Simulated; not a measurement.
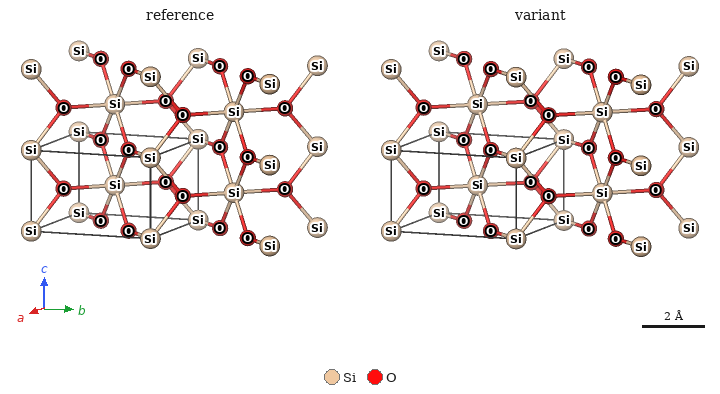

Left: crystalline SiO₂ (built on the measured structure type) at its r2SCAN-relaxed geometry. Right: the same structure after one change, at the same scale. A ball-and-stick model of the cell of the calculation, repeated 1 × 2 × 2 with one cell outlined, seen slightly off an axis.

Method: DFT, PBE, plane waves, PAW. (plane-wave cutoff 420 eV; k-point mesh 6 × 6 × 10; occupations fermi dirac; smearing width 0.02 eV; no spin polarisation)

### What distinguishes the right structure from the left one?

The cell is strained by +4.7 % along b and none across it (volume +4.7 %). The atoms were relaxed with r2SCAN under that strain, and this is a single point on that geometry.

### How do the computed properties respond?

Energy change: +1.8 meV per atom. The pressure goes from 9.6 to −1.9 GPa. The principal stresses (compression positive) are 1.7 GPa along a, 1.5 GPa along c, −8.9 GPa along b. The largest forces, 0.12 eV/Å, act on 4 O atoms of the calculation's cell. The forces have little in common with the displacements (cosine −0.25). Some distances before and after: O–Si 1.812 → 1.875 Å, O–Si 1.760 → 1.766 Å. The space group (tolerance 0.01 Å) goes from P4_2/mnm (No. 136) to Pnnm (No. 58).

Cost: of two timed runs behind this (PBE single point; inputs of 6 atoms), the shorter took 1 s of wall time and the longer 1.5 s, on 4 threads of Arm Neoverse V2. Launch command: `dft run input.yaml --threads 4 --pin off --max-ram 5529MiB --backend cpu --events-out ev --progress --plain --runs-dir out`. The hosts were shared with other jobs. The program was a development build.
